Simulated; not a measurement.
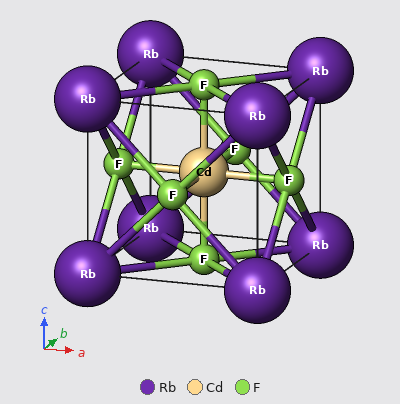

Ball-and-stick model, viewed slightly off an axis. The wireframe shows the conventional unit cell.

Cell dimensions are a = 4.27 Å, b = 4.27 Å, c = 4.27 Å, α = 90.00°, β = 90.00°, γ = 90.00°.

Question: Formula?

Answer: RbCdF$_{3}$. The cell holds 1 Rb, 1 Cd, 3 F, counting shared atoms by their share.

Question: Space group?

Answer: Pm-3m (No. 221), with Rb on 1a, Cd on 1b and F on 3c.

Question: Which known structure type is this?

Answer: Cubic perovskite.

Question: What is the coordination of Cd?

Answer: Each Cd has six F in an octahedral arrangement at about 2.1 Å.

Question: Describe the bonded network.

Answer: The bonds build a three-dimensional framework.

Origin of the cell: a structure listed in the Materials Project. It was relaxed with DFT PBE, scalar-relativistic, plane waves, PAW under a constraint or pressure on the cell, so some stress remains.

At this level of theory the cell isn't at rest (compressed, at 12 GPa), so its distances can differ from those at equilibrium, the more so the softer the solid.

Timing: the run behind this (5 atoms in its input) took 16 s (wall time) on one thread of AMD EPYC 7R43 (Zen 3), with a peak memory of 0.42 GiB. The command was `dft run input.yaml --threads 1 --pin off --max-ram 2560MiB --backend cpu --events-out ev --progress --plain --runs-dir out`. The host was shared, so the time is rough. The program was a development build.
